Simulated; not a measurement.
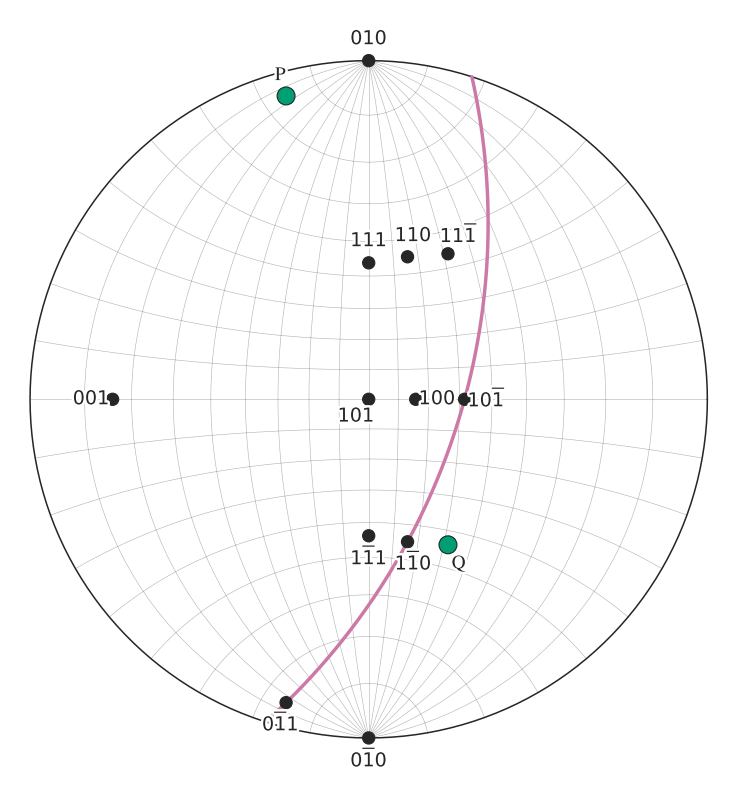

Crystal: Ca₂ZnN₂, a calculation's input that goes back to an entry of the Crystallography Open Database (an earlier step may have relaxed or displaced it). Stereographic projection of plane normals (upper hemisphere) centred on (1 0 1). Geometry calculated from the standardised cell; symmetry tolerance 0.002 Å.

a = 3.583 Å, b = 3.583 Å, c = 12.658 Å, α = 90.00°, β = 90.00°, γ = 90.00°.

Index the poles marked P, Q.

Answer. P is (0 1 1), 85.7° from the centre; Q is (1 −1 −1), 52.1° from the centre.

Which zone does the coloured great circle trace?

Answer. The zone [1 1 1]: its poles satisfy h + k + l = 0.

What is the angle between the normals of (1 0 0) and (0 0 1), and what are their d_hkl = 1/|g|?

Answer. 90.0°; d = 3.583 Å and 12.658 Å.

The PBE single point behind this (5 atoms in its input) needed 8.3 s (wall time) on one thread (processor not recorded). The program was a development build.
